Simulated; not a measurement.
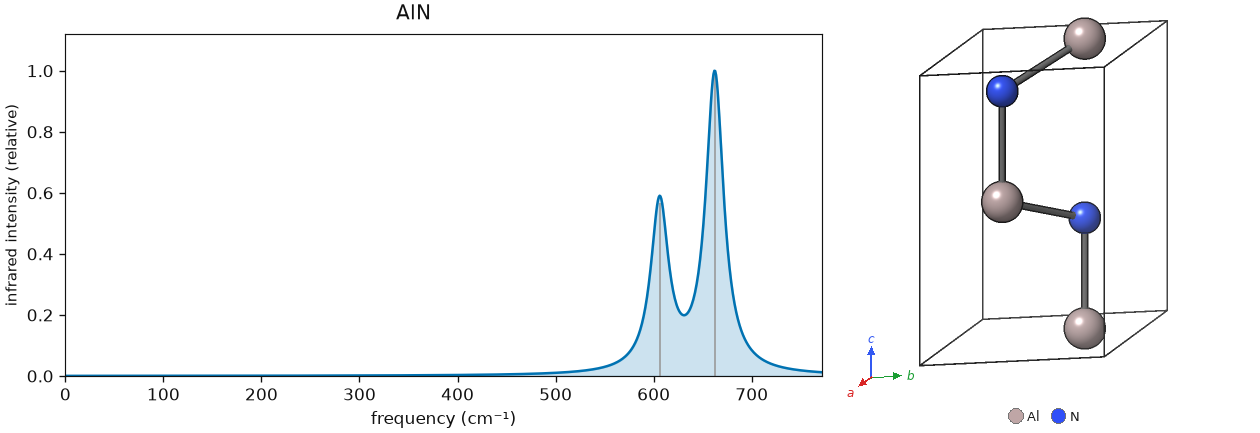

The plot gives the computed infrared spectrum of the zone-centre phonons for AlN, space group P6_3mc (No. 186). Lines are broadened by Lorentzians of 22 cm⁻¹ full width; the spectrum is scaled to its strongest line. These are zero-field (TO) frequencies; inactive modes don't show. The conventional cell is drawn beside the plot.

Starting cell:
```
Al N
1.0
     3.11552    0.00000    0.00000
    -1.55776    2.69812    0.00000
     0.00000    0.00000    4.98964
Al N
2 2
Direct
  0.33333 0.66667 0.00159
  0.66667 0.33333 0.50159
  0.33333 0.66667 0.38341
  0.66667 0.33333 0.88341
```

Calculation: infrared-active and silent optical phonons at the zone centre of an insulator with atoms at rest in the given cell, intensity summed over the level, zero macroscopic field, imaginary frequencies are negative; PAW. Level: PBE, no spin polarisation.

```csv
setting,value
wave cutoff,420 eV
k mesh,12×12×6
occupations,fixed
pressure,3 GPa
```

Q: Which are the strongest infrared lines?

A: The strongest infrared line is at 662.3 cm⁻¹, followed by 606.1 (57 % of it).

Cost: the PBE phonon run behind this took 2.3 min on one thread of Intel Xeon Platinum 8259CL (Skylake/Cascade Lake), with a peak memory of 0.81 GiB. The command was `dft run input.yaml --threads 1 --pin off --max-ram 3072MiB --backend cpu --events-out ev --progress --plain --runs-dir out`. The host was shared with other jobs. The program was a development build.
